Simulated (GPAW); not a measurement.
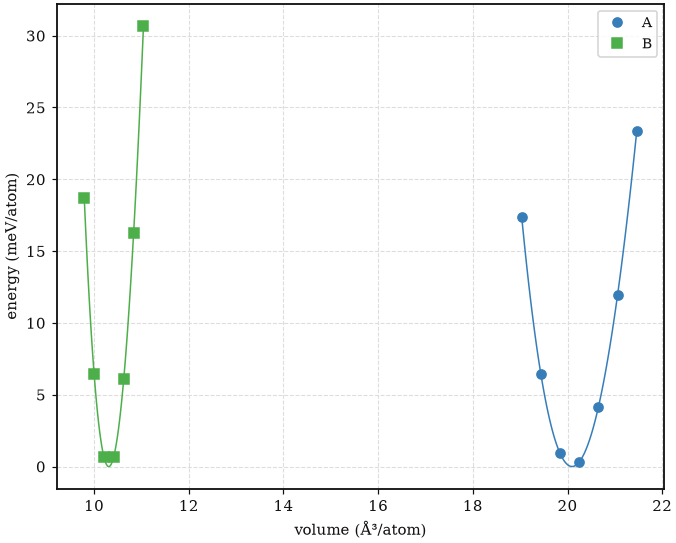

The figure compares two calculations of the energy against volume, each curve from its own zero. The first is for AlN, space group F-43m (No. 216).

The cell holds 2 atoms.

Calculation (GPAW 26.7.0): PAW DFT in plane waves, on a grid or in atomic orbitals, no spin polarisation; energies at scaled volumes of the given cell, shape and fractions fixed, counted from the fit's minimum, third-order Birch-Murnaghan fit. Level: LDA.

k mesh 10×10×10; occupations Fermi–Dirac; smearing width 0.05 eV; potentials PAW data sets made by gpaw setup for the functional; wave cutoff 800 eV; program settings basis pw.

In the second, N is replaced by P on all its sites, which gives AlP in the same structure. The second calculation uses wave cutoff 600 eV.

### Which of A and B is the second calculation, and what did the change do?

A. The equilibrium volume rises from 10.31 to 20.09 Å³/atom (+95 %) and the bulk modulus falls from 212 to 90 GPa (−58 %).

V0 and the bulk modulus come from third-order Birch–Murnaghan fits.

Cost: of two timed runs behind this (LDA equation of state; inputs of 2 atoms), the shorter took 69 s of wall time and the longer 77 s, on one thread of Arm Neoverse V1 or Intel Xeon at 2.7 GHz. The hosts were shared with other jobs, which can slow a run.
